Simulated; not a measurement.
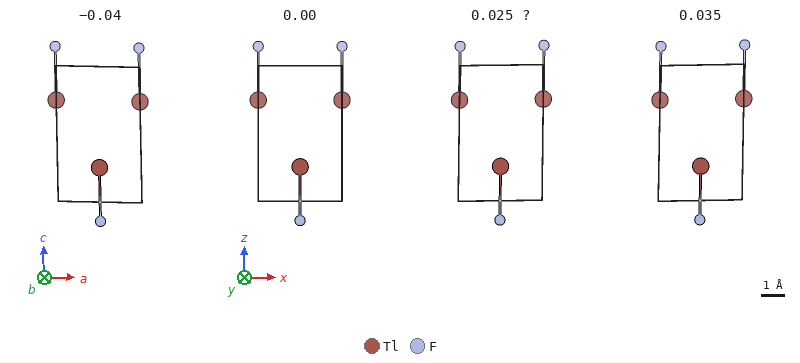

Energy scan for a crystal of TlF (P4/nmm), in which the cell is strained in shear in the xz plane, with the atoms kept at their fractional coordinates. x, y and z are the Cartesian axes of the input. The picture is a ball-and-stick view of the cell of the calculation, seen along the b axis.

These are results of DFT LDA, scalar-relativistic, plane waves, PAW, not measurements. Set-up: plane-wave cutoff 420 eV; k-point mesh 6 × 6 × 4; occupations gaussian; smearing width 0.05 eV; no spin polarisation. Energies (free energies at the smearing named) are counted from the cell as listed in its source, which wasn't relaxed.

```tsv
engineering shear strain	ΔE (meV/atom)
−0.040	0.81
−0.020	0.21
0.000	0.00
0.005	0.03
0.010	0.06
0.015	0.13
0.025	?
0.030	0.47
0.035	0.64
```

> One row is withheld. What is its energy?

A straight line between the two neighbours gives 0.36 meV/atom. A cubic through the four nearest rows (0.010, 0.015, 0.030, 0.035) gives, with Lagrange weights, (−0.2000)(0.06) + (0.5000)(0.13) + (1.0000)(0.47) + (−0.3000)(0.64) = 0.33 meV/atom. The calculation gives 0.34 meV/atom, so the cubic is 0.01 meV/atom too low and the straight line 0.02 meV/atom too high.

The whole profile:

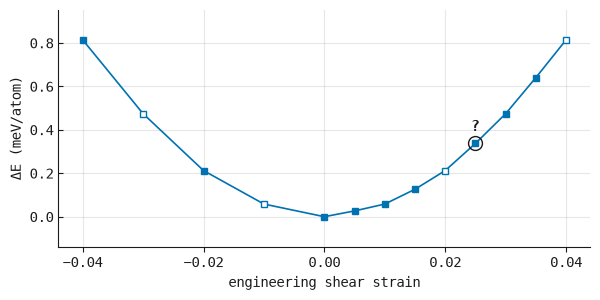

Limits of the set-up: without a dispersion correction the spacing of layers or molecules that only dispersion holds together is unreliable.

Time and hardware: 9 of the runs behind this (LDA single point; inputs of 4 atoms) took 3.7 to 5.6 s of wall time each (median 5.4 s), on one thread of Arm Neoverse V2. Launch command: `dft run input.yaml --threads 1 --pin off --max-ram 2560MiB --backend cpu --events-out ev --progress --plain --runs-dir out`. The hosts were shared, and the program was a development build.
